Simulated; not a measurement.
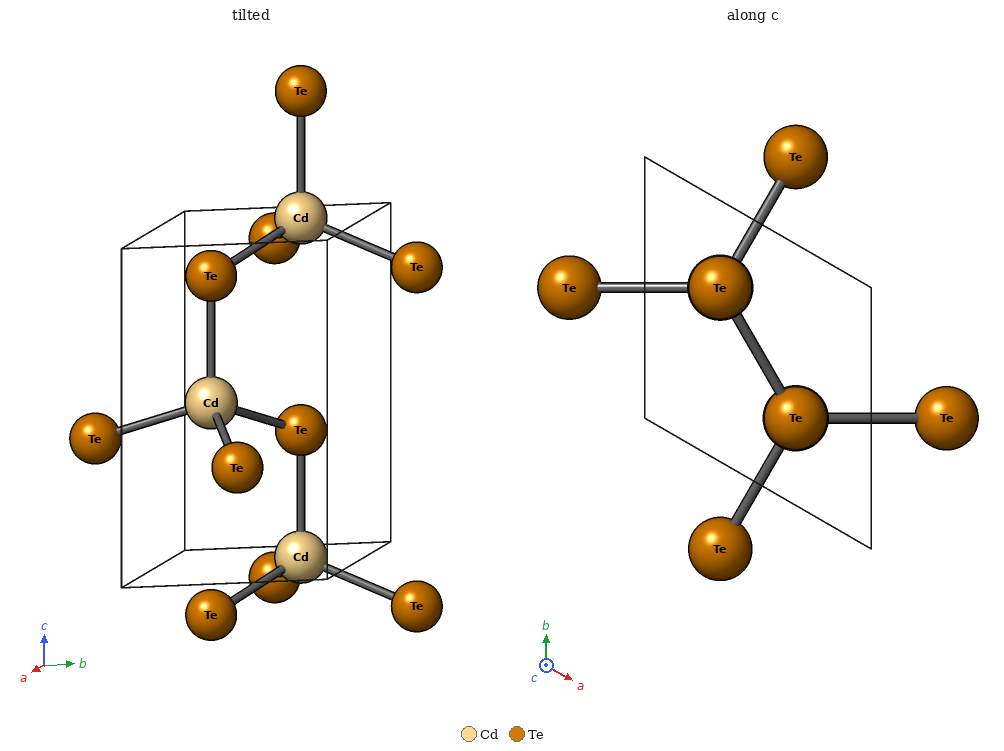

An orthographic ball-and-stick view of the structure, slightly off an axis and along the c axis. The lines enclose the conventional unit cell; boundary atoms appear with their images. Some atoms of the next cells are drawn as well. Cell: a = 4.68 Å, b = 4.68 Å, c = 7.67 Å, α = 90.00°, β = 90.00°, γ = 120.00°.

The structure comes from a structure listed in the Materials Project. Earlier steps of the study, as a rule a relaxation of our own, may have changed the cell and positions, so they can lie some per cent off the listed ones. The program was used for an electronic-structure calculation on it.

Characterise what is shown.

The solid is CdTe. The atoms follow space group P6_3mc (No. 186); the Bravais lattice is primitive hexagonal. It belongs to the family called wurtzite. In the cell are 2 Cd, 2 Te, which makes 2 formula units. Each Cd is bonded to four Te in a tetrahedral arrangement at about 2.9 Å. Te is coordinated by four Cd in a tetrahedral arrangement at about 2.9 Å. The bonds build a three-dimensional framework.

Calculation details: unnamed code, DFT PBE, scalar-relativistic, plane waves, PAW; plane waves up to 420 eV, k-point mesh 6×6×4, Gaussian smearing of 0.02 eV, no spin polarisation.

What is the electronic character?

A semiconductor at this level, with a gap of 0.61 eV, direct.

What charge does Bader's analysis assign to each element?

Cd +0.53 e; Te -0.53 e.

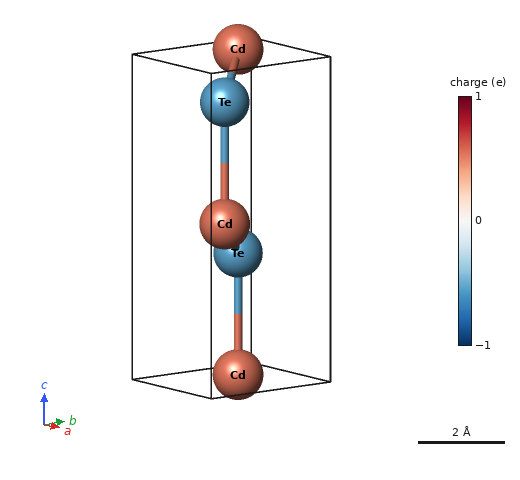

The atoms coloured by those charges. The run's cell of 4 atoms is drawn.

Is the structure in equilibrium?

Yes. All forces vanish to within 0.01 eV/Å. The pressure is 0.0 GPa, close to zero.

Cost: the PBE single point behind this (4 atoms in its input) took 3.1 min on one thread of Intel Xeon at 2.5 GHz (Skylake/Cascade Lake), with a peak memory of 0.7 GiB. Launch command: `dft run input.yaml --threads 1 --pin off --max-ram 2560MiB --backend cpu --events-out ev --progress --plain --runs-dir out`. The host was shared, and the program was a development build.
